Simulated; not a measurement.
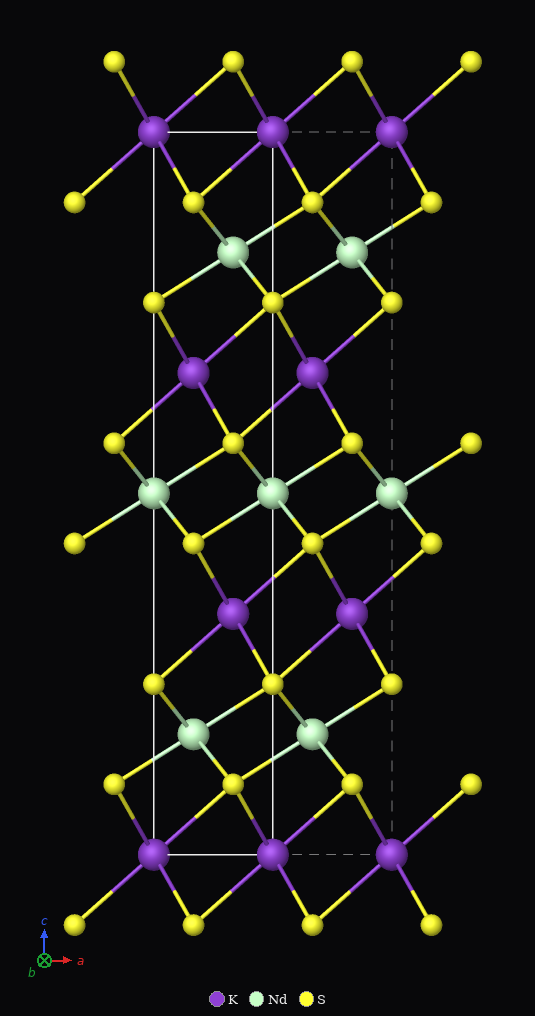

Ball-and-stick representation of a periodic structure, projected along the b axis. The structure is repeated 2×2×1 times; solid lines mark one conventional unit cell. Some neighbours outside the box are added.

Cell constants: a = 4.14 Å, b = 4.14 Å, c = 21.77 Å, α = 90.00°, β = 90.00°, γ = 120.00°.

The composition is KNdS2.

> To which lattice type does it belong?

Rhombohedral (trigonal R) lattice; the crystal system is trigonal.

> What are the neighbours of S?

Each S has three Nd and three K in a distorted octahedral arrangement (about 2.8 Å to Nd, 3.2 Å to K).

> How is K coordinated?

Six S in a distorted octahedral arrangement at about 3.2 Å.

> Is the bonded network molecular, chain-like, layered or three-dimensional?

With all bonds counted the structure is a three-dimensional framework. Leaving out the bonds to K, what remains is NdS2 layers parallel to (001).

The geometry is that of a measured structure from the Crystallography Open Database, scaled to 98.2 % of the listed volume, without relaxation. It was the input of a calculation with the program.

The run behind this (8 atoms in its input) took 4.7 min of wall time on one thread (processor not recorded). The program was a development build.
